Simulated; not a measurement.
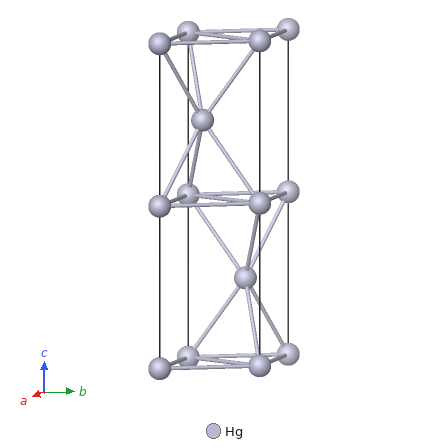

System: Hg, space group P6_3/mmc (No. 194). The picture shows the cell.

Starting cell:
```
CELL_PARAMETERS angstrom
3.33750 0.00000 0.00000
-1.66875 2.89036 0.00000
0.00000 0.00000 10.58827
ATOMIC_POSITIONS crystal
Hg 0.00000 0.00000 0.00000
Hg 0.33333 0.66667 0.25000
Hg 0.00000 0.00000 0.50000
Hg 0.66667 0.33333 0.75000
```

Calculation: homogeneous strain of a crystal along one Voigt pattern with engineering shear, fractional coordinates fixed, by plane-wave density functional theory with PAW datasets, free energies less that of the undisturbed cell; scalar-relativistic. Level: PBE with D3(BJ), no spin polarisation.

wave cutoff 420 eV; k mesh 18×18×6; occupations Gaussian; smearing width 0.15 eV; k shift (0, 0, 0) (mesh steps); start relaxed; strain pattern (0, 0, 1, 0, 0, 0) (xx yy zz yz xz xy with engineering shear).

Predict the energy change and tensile stress summed over the strain pattern against strain. The strain takes the values −0.1500, −0.0750, 0.0000, 0.0375, 0.1125.

The energy rises on both sides of the starting structure, which is therefore the lowest of these points. The energy change is 60.69 meV/atom at strain −0.1500 and 22.54 meV/atom at 0.1125; the lowest computed point is at strain 0.0000 (0.00 meV/atom). The tensile stress summed over the strain pattern rises from −8.4 GPa at strain −0.1500 to 2.1 GPa at 0.1125, and changes sign near −0.007.

```
 strain  energy change (meV/atom)  tensile stress summed over the strain pattern (GPa)
-0.1500                     60.69                                                 -8.4
-0.0750                      9.73                                                 -1.7
 0.0000                      0.00                                                  0.2
 0.0375                      3.67                                                  1.0
 0.1125                     22.54                                                  2.1
```

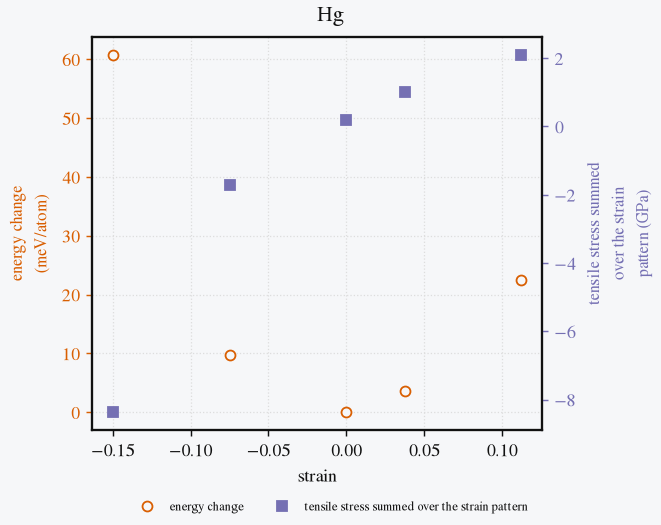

Timing: 5 of the runs behind this (PBE+D3(BJ) single point; inputs of 4 atoms) took 23 to 35 s of wall time each (median 29 s), on one thread (processor not recorded). The program was a development build.
